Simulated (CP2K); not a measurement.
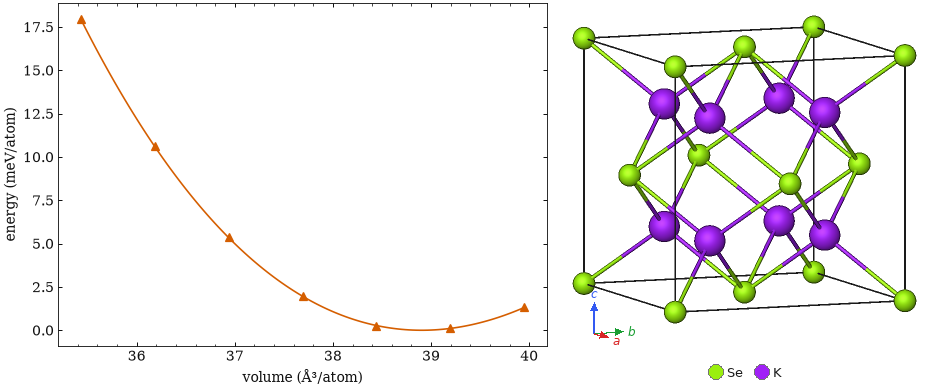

Plotted: energy against volume for K₂Se, space group Fm-3m (No. 225). The conventional cell is drawn beside the plot.

Cell as given: a = 5.428 Å, b = 5.428 Å, c = 5.428 Å, α = 60.00°, β = 60.00°, γ = 60.00°; 3 atoms.

How it was computed, with CP2K 2026.2: DFT in Gaussian orbitals with a plane-wave density, no spin polarisation; energies at scaled volumes of the given cell, shape and fractions fixed, counted from the fit's minimum, third-order Birch-Murnaghan fit. Level: PBE.

- k mesh: 6×6×6
- occupations: Fermi–Dirac
- smearing width: 0.05 eV
- potentials: GTH PBE with UZH TZVP basis
- density cutoff: 6123 eV
- program settings: ngrids 4, basis sets Se TZVP-MOLOPT-PBE-GTH-q6, basis sets K TZVP-MOLOPT-PBE-GTH-q9, cutoff ry 450 Ry, rel cutoff ry 60 Ry

Q: What equilibrium volume and bulk modulus follow from the curve?

A: A third-order Birch–Murnaghan fit gives V0 = 38.90 Å³/atom, B0 = 15.7 GPa and B′ = 4.3.

Cost: the PBE equation of state behind this (3 atoms in its input) took 5.7 min of wall time on one thread of Arm Neoverse V1. The host was shared with other jobs, which can slow a run.
